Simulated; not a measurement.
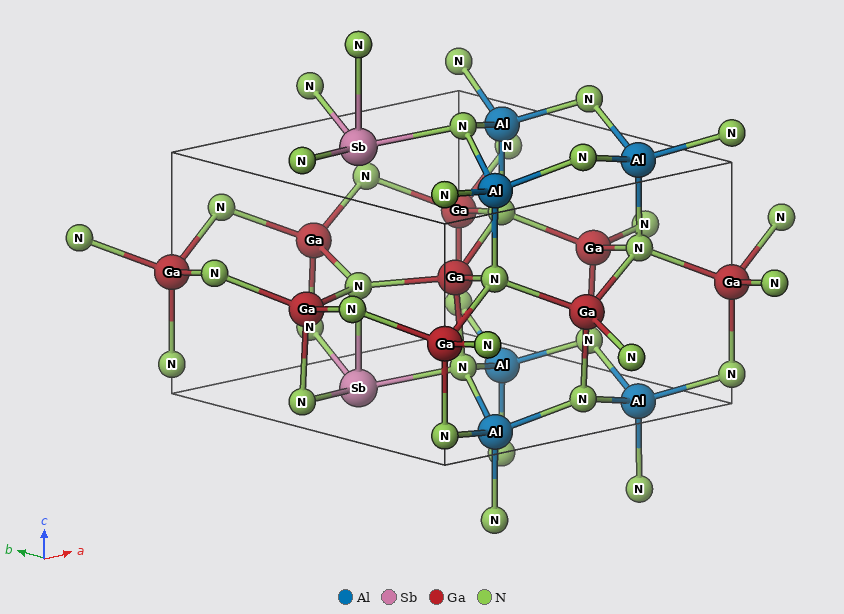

We look at a ball-and-stick model of the crystal from a general direction. The edges of the conventional unit cell are marked. A few atoms beyond the faces are included.

Al$_{3}$Ga$_{4}$SbN$_{8}$, space group P3m1 (No. 156), a = 6.38 Å, b = 6.38 Å, c = 5.22 Å, α = 90.00°, β = 90.00°, γ = 120.00°.

Run with DFT LDA, scalar-relativistic, plane waves, PAW and these settings: a cutoff energy of 420 eV, k-points about 0.19 Å⁻¹ apart, Gaussian smearing of 0.1 eV, no spin polarisation.

**What does the calculation say: metal or gapped?**

A semiconductor at this level, with a gap of 1.00 eV on the k-mesh (the true edges may lie between mesh points, so the gap can be somewhat smaller).

Its origin is a structure listed in the Materials Project, with elements exchanged, so it need not be a known form of the compound. The structure drawn was relaxed with DFT LDA, scalar-relativistic, plane waves, PAW.

Timing: the LDA cell relaxation behind this (16 atoms in its input) took 6.5 min of wall time on 2 threads of Arm Neoverse V1, with a peak memory of 0.8 GiB. The host was shared, and the program was a development build.
